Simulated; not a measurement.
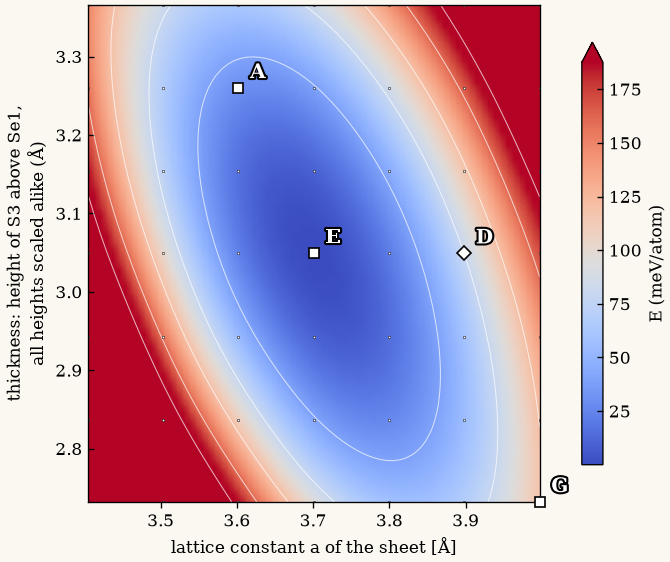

A two-dimensional sheet of ZrSeS (3 atoms in the cell). The lattice constant and the thickness of a sheet are varied, nothing relaxed. First axis: lattice constant a of the sheet (both vectors scaled alike). Second axis: thickness: height of S3 above Se1, all heights scaled alike. The grid has 7 × 7 points. Points are written as (first, second). Energies are in meV/atom, from the lowest grid point. All numbers below come from DFT PBE+D3(BJ), scalar-relativistic, plane waves, PAW. Settings: cutoff 420 eV, k-mesh 12×12×1, gaussian smearing 0.02 eV, no spin polarisation.

In the figure: a smooth colour map with a few white contour lines, dots at the grid points, one colour for all values above the top of the scale, lettered points. Between grid points the surface is interpolated.

What kind of point is each of D, E: minimum, saddle, maximum or slope?

D: on a slope; E: minimum. (In these two coordinates alone; a stationary point may lie a little off the grid point.)

Rank the lettered points by energy, lowest first.

E (0 meV/atom), A (31 meV/atom), D (80 meV/atom), G (118 meV/atom).

The run behind this (3 atoms in its input) needed 12 min (wall time) on one thread of Arm Neoverse V1. The command was `dft run input.yaml --threads 1 --pin off --max-ram 3072MiB --backend cpu --events-out ev --progress --plain --runs-dir out`. The host was shared with other jobs. The program was a development build.
